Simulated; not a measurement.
**ScAl: density, localisation and related maps**

```cif
data_structure
_symmetry_space_group_name_H-M 'P 1'
_symmetry_Int_Tables_number 1
_cell_length_a 3.3703
_cell_length_b 3.3703
_cell_length_c 3.3703
_cell_angle_alpha 90.000
_cell_angle_beta 90.000
_cell_angle_gamma 90.000
_cell_volume 38.28
loop_
_atom_site_label
_atom_site_type_symbol
_atom_site_fract_x
_atom_site_fract_y
_atom_site_fract_z
_atom_site_occupancy
Sc1 Sc 0.50000 0.50000 0.50000 1
Al1 Al 0.00000 0.00000 0.00000 1
```

Space group Pm-3m; a cell that goes back to a database of computed crystals (as listed there, or changed since), not necessarily the ambient phase.

All numbers below come from DFT r2SCAN, scalar-relativistic, plane waves, PAW.

In a PAW calculation such maps are meaningful between the atoms, not at the nuclei.

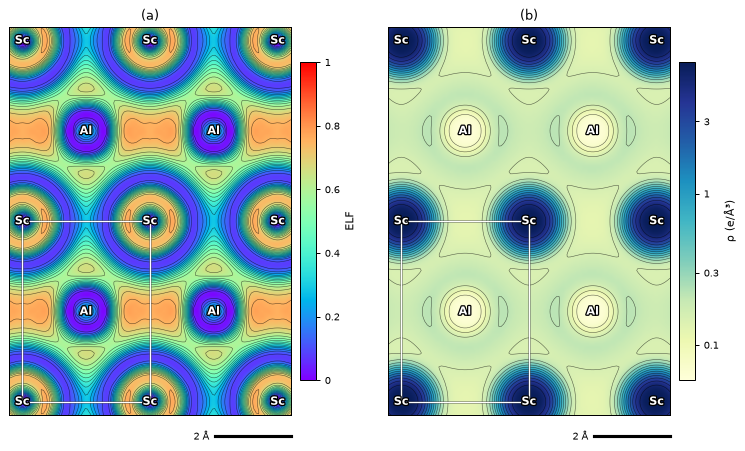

Figure 1. (a) ELF; (b) valence pseudo-density on the (110) plane of the conventional cell.

Q: Describe what can be read from this map.

A:
- Atoms in the plane: Sc and Al.
- Sc–Al (2.92 Å): ρ is about 0.16 e/Å³ halfway; the ELF peaks at about 0.60 in the valence shell of Al, 1.1 Å from its nucleus, and is about 0.30 at the midpoint: no shared electron pair shows on this line.
- Between the atoms the lowest density in this plane is 0.12 e/Å³.
- The features right at Sc lie inside the PAW spheres, where the map follows smoothed inner orbitals and isn't to be read closely.

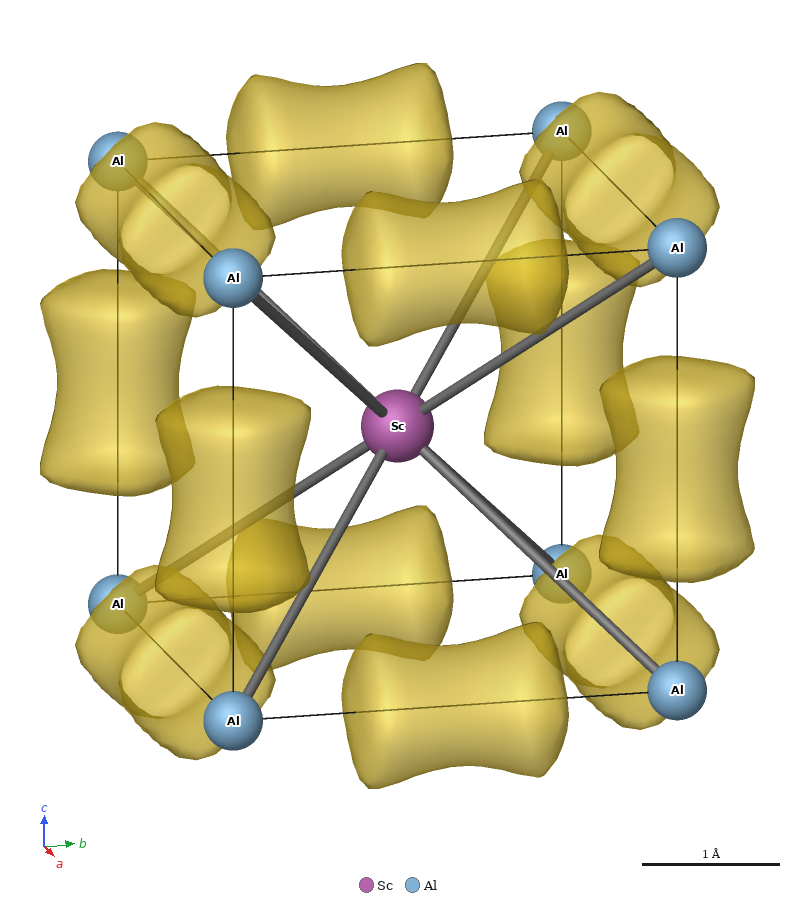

Figure 2. Isosurface of the electron localisation function at 0.7 (yellow), seen slightly off an axis. Core shells and regions of very low density are left out. Sticks mark near contacts.

Q: Describe the localisation domains.

A: The surface consists of three pockets between the atoms, centred on no nucleus (multi-centre or interstitial), counted in one cell of 2 atoms. Any copies at cell faces, edges or corners count once.

Q: Metal or insulator at this level of theory?

A: It is metallic or semimetallic at this level of theory: no gap opens.

Timing: a run of the r2SCAN single point behind this (2 atoms in its input) took 25 s (wall time) on one thread of Intel Xeon at 2.5 GHz (Skylake/Cascade Lake), with a peak memory of 0.44 GiB. Launch command: `dft run input.yaml --threads 1 --pin off --max-ram 2560MiB --backend cpu --events-out ev --progress --plain --runs-dir out`. The host was shared, so the time is rough. The program was a development build.
